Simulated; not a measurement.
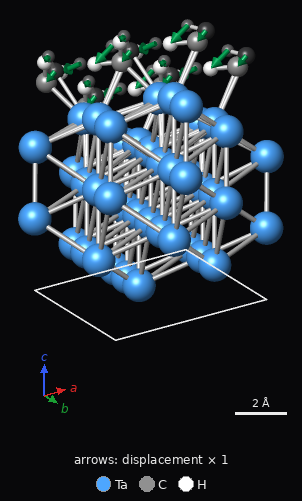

This is a constrained relaxation of a slab of composition Ta8H3C (cut from the Im-3m phase). The starting structure is drawn faded, the final one solid; green arrows show the displacements, at their true length.

The picture is a ball-and-stick view of the 2 × 2 repeat of the cell, outlined in the plane, without the vacuum, seen from a free direction.

Case: CH3 put at a bridge Ta-Ta site. The slab is the (1 1 1) face of Ta with CH3 on it. 4 atoms are held fixed.

Theory: DFT PBEsol, scalar-relativistic, plane waves, PAW.

The input:
```yaml
crystal:
  lattice:
    - [4.6393552033, 0.0, 0.0]
    - [-2.3196776017, 4.0177994633, 0.0]
    - [0.0, 0.0, 26.0018328634]
  atoms:
    - { symbol: Ta, position: [0.6666666667, 0.3333333333, 0.3269000322] }
    - { symbol: Ta, position: [0.3333333333, 0.6666666667, 0.3633207115] }
    - { symbol: Ta, position: [0.0, 0.0, 0.3997413907] }
    - { symbol: Ta, position: [0.6666666667, 0.3333333333, 0.43616207] }
    - { symbol: Ta, position: [0.3333333333, 0.6666666667, 0.4686268122] }
    - { symbol: Ta, position: [0.0, 0.0, 0.5114707355] }
    - { symbol: Ta, position: [0.6666666667, 0.3333333333, 0.5430048455] }
    - { symbol: Ta, position: [0.3333333333, 0.6666666667, 0.5686504234] }
    - { symbol: C, position: [0.0, 0.5, 0.6486447842] }
    - { symbol: H, position: [-0.2318924778, 0.4757711872, 0.6629823103] }
    - { symbol: H, position: [0.0242288128, 0.2923363349, 0.6629823103] }
    - { symbol: H, position: [0.2076636651, 0.7318924778, 0.6629823103] }
basis:
  ecutwfc: 420
kpoints:
  mp_grid: { grid: [6, 6, 1] }
hamiltonian:
  xc: pbesol
scf:
  occupations: { method: gaussian, width: 0.1 }
output:
  forces: true
  eigenvalues: true
  write_density: true
  write_potential: true
  elf: true
  volumetric_format: npy
relax:
  adjacent_minimum: "off"
  f_tol: 0.03
  max_steps: 70
  constraints: [{ sites: [0, 1, 2, 3] }]
efield:
  axis: 3
  dipole_correction: true
  ramp_width: 0.04
```

Run as
```bash
dft run input.yaml --threads 4 --pin off --max-ram 10240MiB --backend cpu --events-out ev --progress --plain --runs-dir out
```

**Atoms of which element are displaced furthest, and by how much?**

Hydrogen: up to 1.05 Å, against 0.55 Å for carbon.

**What happened in the run?**

After 11 geometry steps the energy has fallen by 0.626 eV per cell of the calculation. The largest force component left free by the constraints goes from 1.8 to 0.027 eV/Å. The largest move is that of H10, 1.05 Å at 42° to the normal (−c side). Largest moves by element: H 1.05 Å, C 0.55 Å, Ta 0.14 Å. The cell stays as it was. Some distances before and after: Ta7–C9 3.056 → 2.437 Å, Ta8–C9 2.474 → 2.255 Å, Ta6–Ta8 3.064 → 3.225 Å, Ta7–Ta8 2.760 → 2.634 Å. Bond angles that change, for instance: Ta7–C9–H10 86.1° → 67.0°, Ta8–C9–H12 82.7° → 101.7°, Ta7–C9–H11 110.3° → 125.6°. The run took 8.2 min on 4 threads of Arm Neoverse N1, on a shared host, peak memory 1.3 GiB.

Limits of the set-up: the periodic images lie only 4.6 Å apart, so the values are limited by the cell's size.
